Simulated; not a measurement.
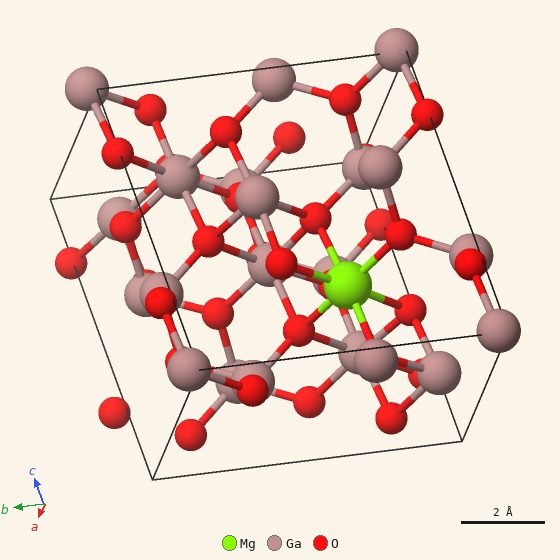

Ball-and-stick representation of a periodic structure, projected from a general direction. The supercell is drawn as a box. The host is Ga2O3, in a cell of 40 sites, and the cell is neutral.

Question: Describe the defect.

Answer: Magnesium on a gallium site (a substitutional impurity). It is bonded to six O in a distorted octahedral arrangement at about 2.0 to 2.2 Å.

Setup: DFT PBE, scalar-relativistic, plane waves, PAW; an energy cutoff of 420 eV, k-grid 2×2×2, Gaussian smearing of 0.02 eV, collinear spins.

Question: Does a spin moment come with the defect?

Answer: Yes, 1.0 μB in the cell.

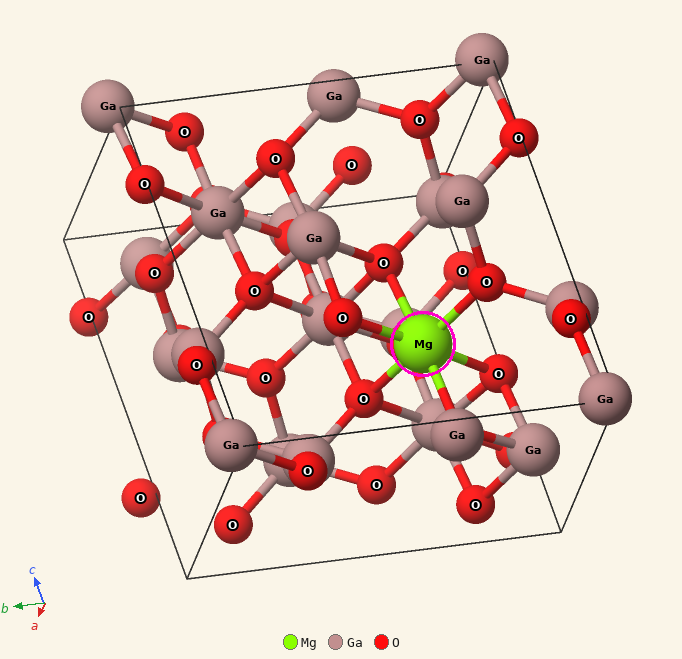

The same cell with a ring at the defect's site.

The atoms were relaxed in the host's cell with DFT PBE, scalar-relativistic, plane waves, PAW.

Run time: the PBE relaxation behind this (40 atoms in its input) needed 4 min of wall time on 8 threads of Arm Neoverse V1, with a peak memory of 3.6 GiB. The machine was shared with other jobs. The program was a development build.
